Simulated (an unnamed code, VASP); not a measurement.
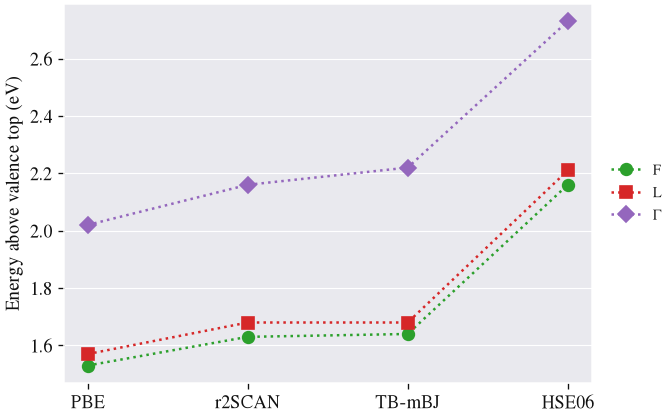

Lowest conduction level at each named k point, counted from the valence-band top at Z, by several methods on one cell of MoS₂, space group R3m, 3 atoms in the primitive cell; a = 3.160 Å, c = 18.450 Å (hexagonal axes). All runs are without spin-orbit coupling and carry no moments. In reduced coordinates of the cell that was run, F is (0.5, 0.5, 0), L is (0.5, 0, 0) and Z is (0.5, 0.5, 0.5). The cell is at 5 GPa in PBE. The smallest gap lies off these points.

```csv
method,program,F (eV),L (eV),Γ (eV)
PBE,unnamed-code LAPW,1.53,1.57,2.02
r2SCAN,unnamed-code LAPW,1.63,1.68,2.16
TB-mBJ,VASP,1.64,1.68,2.22
HSE06,unnamed code,2.16,2.21,2.73
```

**Estimate the PBE0 values. It was run as: PBE0, unnamed-code PAW, 6×6×6 k mesh, 420 eV cutoff, Fermi-Dirac smearing of 0.05 eV (unnamed code).**

PBE0 keeps the long-range exact exchange that HSE06 screens off, so it lies above HSE06, here by 0.68 eV at F. PBE0 gives 2.84 eV at F, 2.90 eV at L and 3.42 eV at Γ, which is +1.31 eV from PBE at F.

**How do the methods rank at F?**

From low to high: PBE 1.53, r2SCAN 1.63, TB-mBJ 1.64, HSE06 2.16, PBE0 2.84 eV. Too close to rank are r2SCAN against TB-mBJ (different programs, potentials and cutoffs).

Settings. PBE: all-electron LAPW, 10×10×10 k mesh, Fermi-Dirac smearing of 0.05 eV (unnamed code). r2SCAN: all-electron LAPW, 10×10×10 k mesh, Fermi-Dirac smearing of 0.05 eV (unnamed code). TB-mBJ: VASP PAW PBE potentials, release 64 (Mo_sv, S), 10×10×10 k mesh, 520 eV cutoff, Gaussian smearing of 0.02 eV (VASP 6.6.1). HSE06: unnamed-code PAW, 8×8×8 k mesh, 420 eV cutoff, Fermi-Dirac smearing of 0.05 eV (unnamed code).

These are five of the 10 methods that were run on this cell. The runs come from different programs and meshes, which adds differences of its own. Spin-orbit coupling is left out, which matters for Mo. TB-mBJ, HSE06 and PBE0: the PAW data sets were made with another functional. LDA, GGA and most meta-GGA functionals understate gaps. TB-mBJ: this is a model potential built to give gaps, with no total energy. PBE0: the k mesh is thin for exact exchange. Over all k points computed the smallest gap is 0.93 eV in PBE, 0.99 eV in r2SCAN, 1.04 eV in TB-mBJ, 1.39 eV in HSE06 and 2.03 eV in PBE0.

Wall times: PBE band structure in the unnamed code, 51 s on 2 threads; r2SCAN band structure in the unnamed code, 55 s on 2 threads; HSE06 band structure in the unnamed code, 2.5 min on one NVIDIA H100 GPU, with 2 threads; PBE0 band structure in the unnamed code, 13 min on 2 threads. They ran on 1 to 2 threads of various AMD EPYC, Arm Neoverse and Intel Xeon processors, plus one NVIDIA H100 GPU for one of the runs. The times give a sense of scale, and aren't a controlled comparison. The hosts were shared, so the times are rough. The unnamed code was a development build.
